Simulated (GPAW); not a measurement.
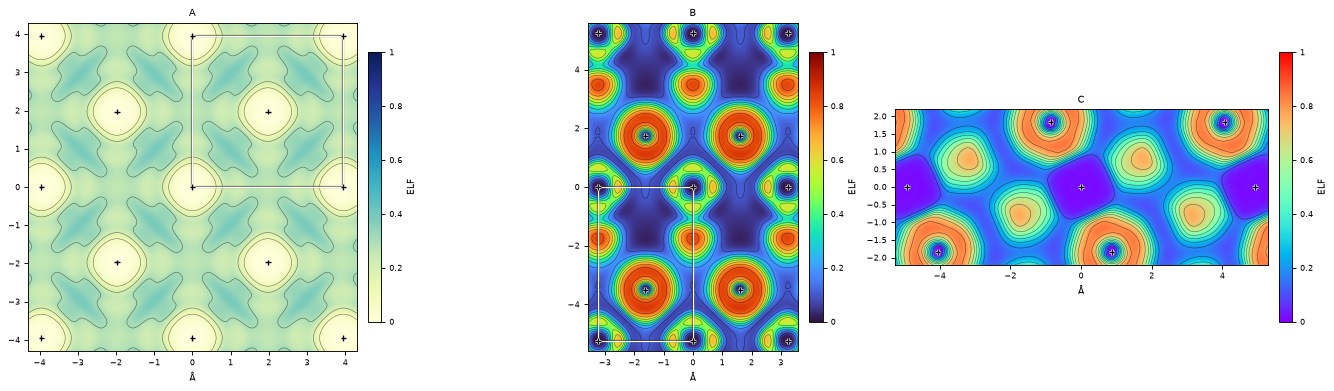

The ELF of 3 systems, each on a plane through atoms (crosses mark nuclei in the plane).

Theory: Kohn-Sham DFT of a periodic cell, LDA, GPAW PAW data sets (gpaw-data 1.2.1) in GPAW.

System 1: TiO, the (110) plane of the conventional cell. Space group P-6m2; computed pressure about −45 GPa in this cell.

System 2: Re, the (100) plane of the conventional cell. Space group Fm-3m; computed pressure about −25 GPa in this cell.

System 3: AlN, the (111) plane of the conventional cell. Space group P-1; a cell that goes back to a database of computed crystals (as listed there, or changed since), not necessarily the ambient phase; computed pressure about −10 GPa in this cell.

### Which map belongs to which system?

Panel A is system 2, Re: the plane holds Re. Re–Re (2.79 Å): the ELF is about 0.40 at the midpoint. Panel B is system 1, TiO: the plane holds Ti and O. Ti–O (2.38 Å): the ELF is about 0.10 at the midpoint (no shared electron pair shows on this line). Panel C is system 3, AlN: the plane holds Al and N. Al–N (2.04 Å): the ELF peaks at about 0.85 in the valence shell of N, 0.7 Å from its nucleus, and is about 0.65 at the midpoint.

Time and hardware: 3 timed runs behind this took 11 to 74 s of wall time each, on one thread of Arm Neoverse V1 or Arm Neoverse V2. The hosts were shared with other jobs.
